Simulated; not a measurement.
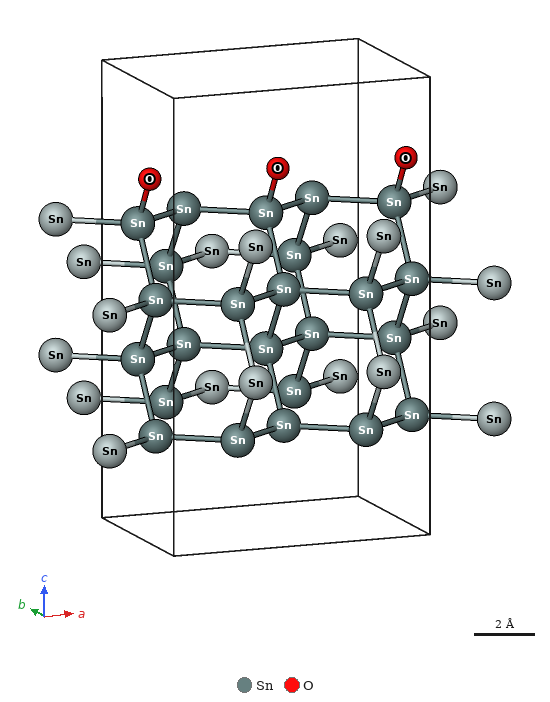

Fig. 1: The input geometry (ball-and-stick view of the 2 × 1 repeat of the cell, with the vacuum cut short, seen slightly off an axis; neighbours outside the cell are drawn fainter). An atom can appear more than once, as a periodic image. Near neighbours in the periodic cell (some may lie outside the picture): Sn has 3 Sn at 2.83 Å; Sn has 4 Sn at 2.83 to 2.87 Å; Sn has 1 O at 2.05 Å and 3 Sn at 2.83 Å; O has 1 Sn at 2.05 Å.

# Sn8O: geometry relaxation (part 1 of 2)

The run: geometry relaxation of Sn8O (slab, 9 atoms in the cell). Method and program: DFT PBEsol, scalar-relativistic, plane waves, PAW, no spin polarisation.

The structure derives from an entry of the Crystallography Open Database. The input holds or restrains some coordinates. It belongs to a series of runs on one base structure; here: O over the place (0/6, 5/6) of the surface cell, its height relaxed.

### The program's output
```
Engine: dft, x86_64-unknown-linux-gnu
Pseudopotentials: kind: paw
Pseudopotential: Sn, paw, valence charge 14, recommended cutoff 420 eV (normal), Sn.paw
Pseudopotential: O, paw, valence charge 6, recommended cutoff 420 eV (normal), O.paw
Functional definition: PBEsol
  exchange = pbesol_x
  correlation = pbesol_c
Crystal: 9 atoms, lattice volume = 784.856 Å³
Basis set: ecut = 420 eV, 15333 PW (Γ), exchange–correlation on 64×90×360 points (8 copies of the dense FFT grid, shifted against one another)
Bands: 71, of which v1, the nominal top of the filled ones, is band 59 counted from 1 (58 counted from 0)
Symmetry: 2 space group operations
Space group: Pm (ITA 6), of the structure as read, at distance tolerance 9.2e-5 Å
k-points: 12 of 30 (time reversal used)
Non-local potential: Sn, projectors of the file, l = 0: 2, l = 1: 2, l = 2: 2, l = 3: 2
Non-local potential: O, projectors of the file, l = 0: 2, l = 1: 2, l = 2: 1
PAW form: soft (Blöchl's): semilocal exchange-correlation on the pseudo side does not see the compensation charge
PAW frozen core: Sn, regenerated for the run's functional, and the local potential with it (the file was generated under x = pbe(κ = 0.804, μ = 0.2195149727645171), c = pbe(β = 0.06672455060314922))
PAW frozen core: O, regenerated for the run's functional, and the local potential with it (the file was generated under x = pbe(κ = 0.804, μ = 0.2195149727645171), c = pbe(β = 0.06672455060314922))
PAW one-centre angular grid: Sn, 590 points (default); XC on 64 Gauss nodes
PAW one-centre angular grid: O, 110 points (default); XC on 64 Gauss nodes
Initial density: superposition of atomic densities (neutral atoms: chi_scale 0, normalization atom), corrected by the library's trained network
Initial wavefunctions: pseudopotential atomic-orbital guess
Functional: x = pbesol(κ = 0.804, μ = 0.12345679012345678), c = pbesol(β = 0.046)
SCF iter   1: F=—  HF=-48153.671425 eV  |F-HF|=—  |Δ(HF+E_count)|=         —  Δρ=2.24e-2  dr2=2.41e1  ethr=1.77e-3  p=-0.535 e·Å  D=-1.23e-1 V/Å  ΔV_dip=3.20 eV  dr2_dipole=1.08e1  V_vac-E_F(+/−)=7.46/4.27 eV  ⟨swp⟩=9.3  Hψ=3735  notcnv=0  defer=4
efield: sawtooth ramp at fractional position 0.9757 (placed from the atoms, in the widest stretch of the axis that holds none; the zero of the levels goes with the place), width 0.0400; the density the first Hamiltonian is built on has a dipole p = -0.535 e·Å; the dipole correction subtracts the counter field D = -1.23e-1 V/Å, which shifts the + side's vacuum level by +3.20 eV against the − side's; the planar-averaged density in the ramp window peaks in size at 4.0e-6 e/Å³
preconditioner: auto → LDOS  [metal: Δε(μ)=0.049 eV  Ē_g=18.310 eV  σ=0.100 eV  W_gap=0.27  n_scr=118 (ndim 8)  ℏωp=14.4 eV  f_vac=0.588  D(μ)=12.00/eV (n_scr^D=48)  β→1.0]
SCF iter   2: F=—  HF=-48153.160526 eV  |F-HF|=—  |Δ(HF+E_count)|=   5.11e-1  Δρ=7.39e-3  dr2=4.34e-1  ethr=1.77e-3  p=-0.447 e·Å  D=-1.03e-1 V/Å  ΔV_dip=2.67 eV  dr2_dipole=1.25e-3  V_vac-E_F(+/−)=7.13/4.46 eV  ⟨swp⟩=2.8  Hψ=1131  notcnv=0  defer=51
SCF iter   3: F=—  HF=-48153.242065 eV  |F-HF|=—  |Δ(HF+E_count)|=   8.15e-2  Δρ=4.79e-3  dr2=3.97e-1  ethr=3.68e-4  p=-0.443 e·Å  D=-1.02e-1 V/Å  ΔV_dip=2.65 eV  dr2_dipole=1.04e-1  V_vac-E_F(+/−)=7.06/4.42 eV  ⟨swp⟩=2.2  Hψ=1563  notcnv=0  defer=51
SCF iter   4: F=—  HF=-48153.242344 eV  |F-HF|=—  |Δ(HF+E_count)|=   2.79e-4  Δρ=1.63e-3  dr2=4.76e-2  ethr=3.36e-4  p=-0.434 e·Å  D=-1.00e-1 V/Å  ΔV_dip=2.60 eV  dr2_dipole=1.61e-3  V_vac-E_F(+/−)=7.02/4.42 eV  ⟨swp⟩=1.5  Hψ=811  notcnv=0  defer=51
SCF iter   5: F=—  HF=-48153.255906 eV  |F-HF|=—  |Δ(HF+E_count)|=   1.36e-2  Δρ=5.72e-4  dr2=4.42e-3  ethr=4.04e-5  p=-0.430 e·Å  D=-9.91e-2 V/Å  ΔV_dip=2.57 eV  dr2_dipole=3.76e-4  V_vac-E_F(+/−)=6.98/4.41 eV  ⟨swp⟩=1.3  Hψ=805  notcnv=0  defer=51
SCF iter   6: F=—  HF=-48153.255671 eV  |F-HF|=—  |Δ(HF+E_count)|=   2.35e-4  Δρ=1.90e-4  dr2=4.96e-4  ethr=3.75e-6  p=-0.429 e·Å  D=-9.90e-2 V/Å  ΔV_dip=2.57 eV  dr2_dipole=4.19e-5  V_vac-E_F(+/−)=6.98/4.41 eV  ⟨swp⟩=2.0  Hψ=1494  notcnv=0  defer=51
SCF iter   7: F=—  HF=-48153.255758 eV  |F-HF|=—  |Δ(HF+E_count)|=   8.72e-5  Δρ=3.53e-5  dr2=2.49e-5  ethr=4.20e-7  p=-0.430 e·Å  D=-9.90e-2 V/Å  ΔV_dip=2.57 eV  dr2_dipole=3.20e-6  V_vac-E_F(+/−)=6.98/4.41 eV  ⟨swp⟩=2.8  Hψ=1405  notcnv=0  defer=51
SCF iter   8: F=-48153.255753 eV  HF=-48153.255760 eV  |F-HF|=7.09e-6  |Δ(HF+E_count)|=   1.72e-6  Δρ=1.73e-5  dr2=9.16e-6  ethr=8.47e-9  p=-0.430 e·Å  D=-9.91e-2 V/Å  ΔV_dip=2.57 eV  dr2_dipole=3.03e-6  V_vac-E_F(+/−)=6.98/4.41 eV  ⟨swp⟩=25.6  Hψ=9011  notcnv=0
SCF 1 converged in 8 iterations: F = -48153.255753 eV  dr2 = 9.16e-6
  Residual-converged pass: ⟨swp⟩=1.0  Hψ=900  notcnv=0  max |occ|·‖R‖ = 7.1e-9 eV (tolerance 1.0e-8 eV)  dr2=9.16e-6  dr2_onsite=1.59e-7  max |Δocc| = 5.7e-11
  greatest PAW one-centre occupation: 0.992 electrons in one spin orbital (limit 2), on the Sn atom at site 6 (counted from 0), in its partial waves of l = 2
relax step   1: F+E_penalty+E_count = -48153.25575312 eV  Δ(F+E_penalty+E_count) = +0.000e0 eV  max|allowed force component| = 2.651e0 eV/Å  Δτ_max = 0.0000 Å  (8 SCF iters, dr2 threshold 1.00e-5 eV, accepted)
Initial density: handed on by an earlier stage of this run
Initial wavefunctions: those handed on with the density
iter 1 solved again at ethr=1.43e-3 eV; its pass at ethr=3.10e-3 eV (dr2=1.69e0 eV) is discarded
SCF iter   1: F=—  HF=-48153.718163 eV  |F-HF|=—  |Δ(HF+E_count)|=         —  Δρ=1.15e-2  dr2=1.71e0  ethr=1.43e-3  p=-0.430 e·Å  D=-9.91e-2 V/Å  ΔV_dip=2.57 eV  dr2_dipole=3.57e-1  V_vac-E_F(+/−)=7.04/4.47 eV  ⟨swp⟩=1.0  Hψ=2623  notcnv=0  defer=39
efield: sawtooth ramp at fractional position 0.9757 (handed on by an earlier solve), width 0.0400; the density the first Hamiltonian is built on has a dipole p = -0.430 e·Å; the dipole correction subtracts the counter field D = -9.91e-2 V/Å, which shifts the + side's vacuum level by +2.57 eV against the − side's; the planar-averaged density in the ramp window peaks in size at 3.7e-7 e/Å³
preconditioner: auto → LDOS  [metal: Δε(μ)=0.046 eV  Ē_g=18.431 eV  σ=0.100 eV  W_gap=0.25  n_scr=118 (ndim 8)  ℏωp=14.4 eV  f_vac=0.591  D(μ)=8.23/eV (n_scr^D=30)  β→1.0]
SCF iter   2: F=—  HF=-48153.560443 eV  |F-HF|=—  |Δ(HF+E_count)|=   1.58e-1  Δρ=2.66e-3  dr2=2.68e-2  ethr=1.43e-3  p=-0.372 e·Å  D=-8.57e-2 V/Å  ΔV_dip=2.22 eV  dr2_dipole=1.23e-3  V_vac-E_F(+/−)=6.64/4.41 eV  ⟨swp⟩=2.0  Hψ=1110  notcnv=0  defer=39
SCF iter   3: F=—  HF=-48153.589058 eV  |F-HF|=—  |Δ(HF+E_count)|=   2.86e-2  Δρ=1.17e-3  dr2=1.74e-2  ethr=2.27e-5  p=-0.388 e·Å  D=-8.94e-2 V/Å  ΔV_dip=2.32 eV  dr2_dipole=2.71e-3  V_vac-E_F(+/−)=6.73/4.41 eV  ⟨swp⟩=2.0  Hψ=1686  notcnv=0  defer=50
SCF iter   4: F=—  HF=-48153.587825 eV  |F-HF|=—  |Δ(HF+E_count)|=   1.23e-3  Δρ=2.36e-4  dr2=6.90e-4  ethr=1.48e-5  p=-0.386 e·Å  D=-8.89e-2 V/Å  ΔV_dip=2.31 eV  dr2_dipole=4.58e-5  V_vac-E_F(+/−)=6.71/4.41 eV  ⟨swp⟩=2.0  Hψ=1421  notcnv=0  defer=50
SCF iter   5: F=—  HF=-48153.587938 eV  |F-HF|=—  |Δ(HF+E_count)|=   1.13e-4  Δρ=8.78e-5  dr2=1.40e-4  ethr=5.85e-7  p=-0.387 e·Å  D=-8.92e-2 V/Å  ΔV_dip=2.31 eV  dr2_dipole=1.04e-6  V_vac-E_F(+/−)=6.72/4.41 eV  ⟨swp⟩=2.0  Hψ=1457  notcnv=0  defer=50
SCF iter   6: F=-48153.587926 eV  HF=-48153.587961 eV  |F-HF|=3.50e-5  |Δ(HF+E_count)|=   2.27e-5  Δρ=3.51e-5  dr2=4.15e-5  ethr=8.47e-8  p=-0.387 e·Å  D=-8.93e-2 V/Å  ΔV_dip=2.32 eV  dr2_dipole=7.32e-6  V_vac-E_F(+/−)=6.72/4.41 eV  ⟨swp⟩=22.1  Hψ=8815  notcnv=0
SCF 2 converged in 6 iterations: F = -48153.587926 eV  dr2 = 4.15e-5
relax step   2: F+E_penalty+E_count = -48153.58792604 eV  Δ(F+E_penalty+E_count) = -3.322e-1 eV  max|allowed force component| = 4.337e-1 eV/Å  Δτ_max = 0.1950 Å  (6 SCF iters, dr2 threshold 1.00e-4 eV, accepted)
SCF iter   1: F=—  HF=-48153.596243 eV  |F-HF|=—  |Δ(HF+E_count)|=         —  Δρ=1.80e-3  dr2=4.12e-2  ethr=3.41e-4  p=-0.387 e·Å  D=-8.93e-2 V/Å  ΔV_dip=2.32 eV  dr2_dipole=8.04e-3  V_vac-E_F(+/−)=6.73/4.41 eV  ⟨swp⟩=2.0  Hψ=1392  notcnv=0  defer=42
efield: sawtooth ramp at fractional position 0.9757 (handed on by an earlier solve), width 0.0400; the density the first Hamiltonian is built on has a dipole p = -0.387 e·Å; the dipole correction subtracts the counter field D = -8.93e-2 V/Å, which shifts the + side's vacuum level by +2.32 eV against the − side's; the planar-averaged density in the ramp window peaks in size at 4.1e-7 e/Å³
preconditioner: auto → LDOS  [metal: Δε(μ)=0.037 eV  Ē_g=18.424 eV  σ=0.100 eV  W_gap=0.20  n_scr=118 (ndim 8)  ℏωp=14.4 eV  f_vac=0.592  D(μ)=8.32/eV (n_scr^D=34)  β→1.0]
SCF iter   2: F=—  HF=-48153.591661 eV  |F-HF|=—  |Δ(HF+E_count)|=   4.58e-3  Δρ=4.56e-4  dr2=1.61e-3  ethr=3.49e-5  p=-0.379 e·Å  D=-8.74e-2 V/Å  ΔV_dip=2.27 eV  dr2_dipole=5.04e-4  V_vac-E_F(+/−)=6.67/4.41 eV  ⟨swp⟩=2.0  Hψ=1198  notcnv=0  defer=47
SCF iter   3: F=—  HF=-48153.593101 eV  |F-HF|=—  |Δ(HF+E_count)|=   1.44e-3  Δρ=2.54e-4  dr2=9.46e-4  ethr=1.37e-6  p=-0.381 e·Å  D=-8.78e-2 V/Å  ΔV_dip=2.28 eV  dr2_dipole=1.85e-4  V_vac-E_F(+/−)=6.68/4.40 eV  ⟨swp⟩=2.1  Hψ=1395  notcnv=0  defer=47
SCF iter   4: F=—  HF=-48153.593072 eV  |F-HF|=—  |Δ(HF+E_count)|=   2.97e-5  Δρ=5.33e-5  dr2=3.86e-5  ethr=8.02e-7  p=-0.380 e·Å  D=-8.76e-2 V/Å  ΔV_dip=2.27 eV  dr2_dipole=6.90e-6  V_vac-E_F(+/−)=6.68/4.40 eV  ⟨swp⟩=2.0  Hψ=1249  notcnv=0  defer=47
SCF iter   5: F=-48153.593085 eV  HF=-48153.593085 eV  |F-HF|=7.24e-7  |Δ(HF+E_count)|=   1.37e-5  Δρ=1.76e-5  dr2=6.02e-6  ethr=9.96e-9  p=-0.380 e·Å  D=-8.77e-2 V/Å  ΔV_dip=2.27 eV  dr2_dipole=4.63e-7  V_vac-E_F(+/−)=6.68/4.40 eV  ⟨swp⟩=21.2  Hψ=9774  notcnv=0
SCF 3 converged in 5 iterations: F = -48153.593085 eV  dr2 = 6.02e-6
relax step   3: F+E_penalty+E_count = -48153.59308453 eV  Δ(F+E_penalty+E_count) = -5.158e-3 eV  max|allowed force component| = 1.007e-1 eV/Å  Δτ_max = 0.0299 Å  (5 SCF iters, dr2 threshold 1.18e-5 eV, accepted)
SCF iter   1: F=—  HF=-48153.593501 eV  |F-HF|=—  |Δ(HF+E_count)|=         —  Δρ=3.36e-4  dr2=1.40e-3  ethr=1.16e-5  p=-0.380 e·Å  D=-8.77e-2 V/Å  ΔV_dip=2.27 eV  dr2_dipole=2.45e-4  V_vac-E_F(+/−)=6.68/4.40 eV  ⟨swp⟩=2.0  Hψ=1292  notcnv=0
efield: sawtooth ramp at fractional position 0.9757 (handed on by an earlier solve), width 0.0400; the density the first Hamiltonian is built on has a dipole p = -0.380 e·Å; the dipole correction subtracts the counter field D = -8.77e-2 V/Å, which shifts the + side's vacuum level by +2.27 eV against the − side's; the planar-averaged density in the ramp window peaks in size at 4.1e-7 e/Å³
preconditioner: auto → LDOS  [metal: Δε(μ)=0.053 eV  Ē_g=18.418 eV  σ=0.100 eV  W_gap=0.29  n_scr=118 (ndim 8)  ℏωp=14.4 eV  f_vac=0.592  D(μ)=8.28/eV (n_scr^D=34)  β→1.0]
SCF iter   2: F=—  HF=-48153.593290 eV  |F-HF|=—  |Δ(HF+E_count)|=   2.11e-4  Δρ=8.90e-5  dr2=3.59e-5  ethr=1.19e-6  p=-0.382 e·Å  D=-8.80e-2 V/Å  ΔV_dip=2.28 eV  dr2_dipole=6.52e-6  V_vac-E_F(+/−)=6.69/4.40 eV  ⟨swp⟩=2.0  Hψ=1202  notcnv=0
SCF iter   3: F=—  HF=-48153.593354 eV  |F-HF|=—  |Δ(HF+E_count)|=   6.40e-5  Δρ=4.73e-5  dr2=2.83e-5  ethr=3.04e-8  p=-0.382 e·Å  D=-8.80e-2 V/Å  ΔV_dip=2.28 eV  dr2_dipole=4.12e-6  V_vac-E_F(+/−)=6.69/4.40 eV  ⟨swp⟩=2.0  Hψ=1325  notcnv=0
SCF iter   4: F=—  HF=-48153.593355 eV  |F-HF|=—  |Δ(HF+E_count)|=   1.51e-6  Δρ=8.00e-6  dr2=6.47e-7  ethr=2.40e-8  p=-0.382 e·Å  D=-8.80e-2 V/Å  ΔV_dip=2.28 eV  dr2_dipole=5.47e-8  V_vac-E_F(+/−)=6.69/4.40 eV  ⟨swp⟩=2.0  Hψ=1174  notcnv=0
SCF iter   5: F=-48153.593358 eV  HF=-48153.593357 eV  |F-HF|=5.13e-7  |Δ(HF+E_count)|=   2.03e-6  Δρ=2.35e-6  dr2=5.86e-8  ethr=5.37e-10  p=-0.382 e·Å  D=-8.80e-2 V/Å  ΔV_dip=2.28 eV  dr2_dipole=3.14e-11  V_vac-E_F(+/−)=6.69/4.40 eV  ⟨swp⟩=17.9  Hψ=7674  notcnv=0
SCF 4 converged in 5 iterations: F = -48153.593358 eV  dr2 = 5.86e-8
relax step   4: F+E_penalty+E_count = -48153.59335784 eV  Δ(F+E_penalty+E_count) = -2.733e-4 eV  max|allowed force component| = 1.162e-3 eV/Å  Δτ_max = 0.0054 Å  (5 SCF iters, dr2 threshold 6.34e-7 eV, accepted)
iter 1 solved again at ethr=4.50e-11 eV; its pass at ethr=3.10e-3 eV (dr2=5.31e-8 eV) is discarded
SCF iter   1: F=—  HF=-48153.593402 eV  |F-HF|=—  |Δ(HF+E_count)|=         —  Δρ=2.25e-6  dr2=5.32e-8  ethr=4.50e-11  p=-0.382 e·Å  D=-8.80e-2 V/Å  ΔV_dip=2.28 eV  dr2_dipole=7.47e-10  V_vac-E_F(+/−)=6.69/4.40 eV  ⟨swp⟩=1.0  Hψ=2064  notcnv=0
efield: sawtooth ramp at fractional position 0.9757 (handed on by an earlier solve), width 0.0400; the density the first Hamiltonian is built on has a dipole p = -0.382 e·Å; the dipole correction subtracts the counter field D = -8.80e-2 V/Å, which shifts the + side's vacuum level by +2.28 eV against the − side's; the planar-averaged density in the ramp window peaks in size at 4.1e-7 e/Å³
preconditioner: auto → LDOS  [metal: Δε(μ)=0.050 eV  Ē_g=18.419 eV  σ=0.100 eV  W_gap=0.27  n_scr=118 (ndim 8)  ℏωp=14.4 eV  f_vac=0.592  D(μ)=8.29/eV (n_scr^D=34)  β→1.0]
SCF iter   2: F=-48153.593358 eV  HF=-48153.593358 eV  |F-HF|=4.75e-9  |Δ(HF+E_count)|=   4.37e-5  Δρ=1.82e-6  dr2=3.61e-8  ethr=4.50e-11  p=-0.382 e·Å  D=-8.80e-2 V/Å  ΔV_dip=2.28 eV  dr2_dipole=1.41e-9  V_vac-E_F(+/−)=6.69/4.40 eV  ⟨swp⟩=12.0  Hψ=6568  notcnv=0
SCF 5 converged in 2 iterations: F = -48153.593358 eV  dr2 = 3.61e-8
relax step   5: F+E_penalty+E_count = -48153.59335785 eV  Δ(F+E_penalty+E_count) = -1.111e-8 eV  max|allowed force component| = 1.249e-3 eV/Å  Δτ_max = 0.0000 Å  (2 SCF iters, accepted)
```

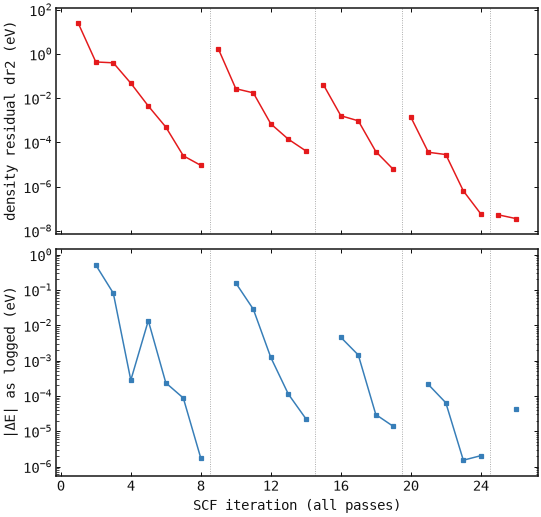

Fig. 2: Convergence of the self-consistent field: density residual dr2 and size of the energy change against the SCF iteration. The dotted lines part the SCF passes of the relaxation: geometry steps, rejected trials and re-solves on a re-selected basis. The 5 passes take 2 to 8 iterations each, 26 in all.

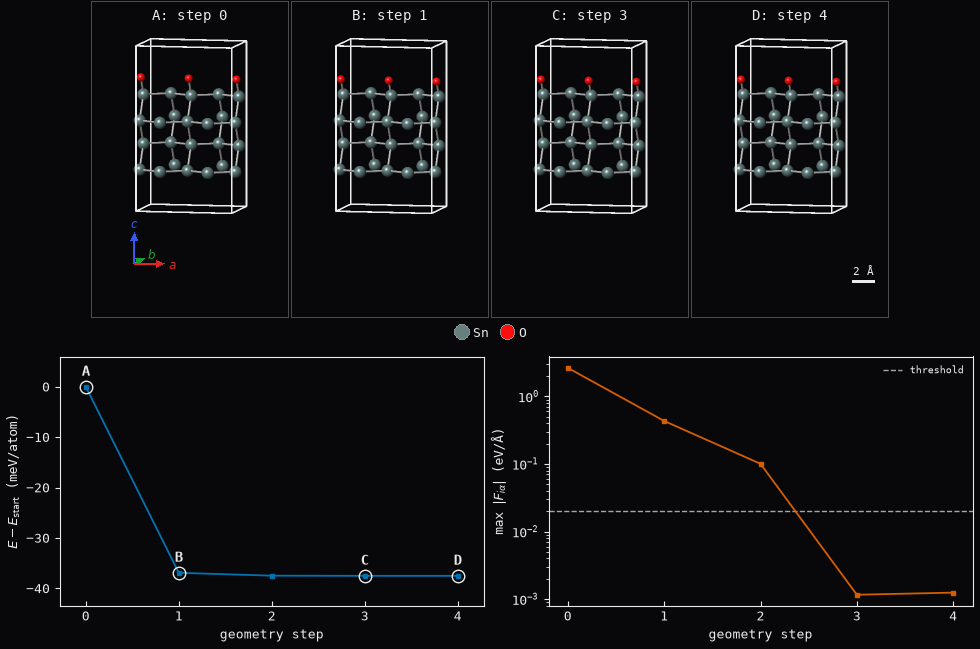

Fig. 3: Frames of the restrained relaxation (ball-and-stick view of the 2 × 1 repeat of the cell, with the vacuum cut short, seen slightly off an axis) above the curves, on which the letters mark them (the first geometry is step 0 here and step 1 in the log).

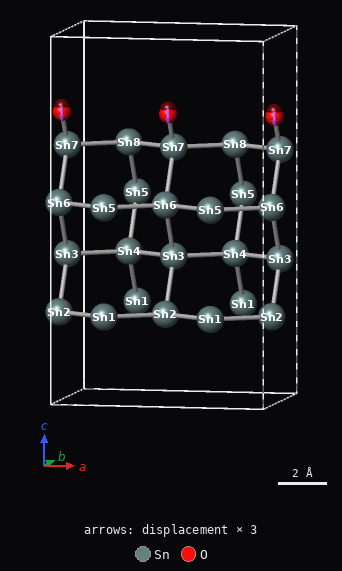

Fig. 4: Start (faint) and end (solid) with the displacements as pink arrows, magnified 3 times (ball-and-stick view of the 2 × 1 repeat of the cell, with the vacuum cut short, seen slightly off an axis). The energy falls by 37.5 meV per atom in 4 geometry steps. Largest force component left free by the constraints: 2.7 eV/Å at the start, 0.0012 eV/Å at the end. The atom that moves furthest is O9 (0.22 Å). Sn stays in place. The cell stays as it was. Distances before and after: Sn7–O9 2.053 → 1.871 Å. Among the angles that change: Sn6–Sn7–O9 112.6° → 109.0°. (Atoms are counted from 1 in the order of the input.)

A run of the PBEsol relaxation behind this (9 atoms in its input) took 3.9 min of wall time on 2 threads of Intel Xeon Platinum 8259CL (Skylake/Cascade Lake), with a peak memory of 1.4 GiB. Launch command: `dft run input.yaml --threads 2 --pin off --max-ram 5120MiB --backend cpu --events-out ev --progress --plain --runs-dir out`. The host was shared, so the time is rough. The program was a development build.
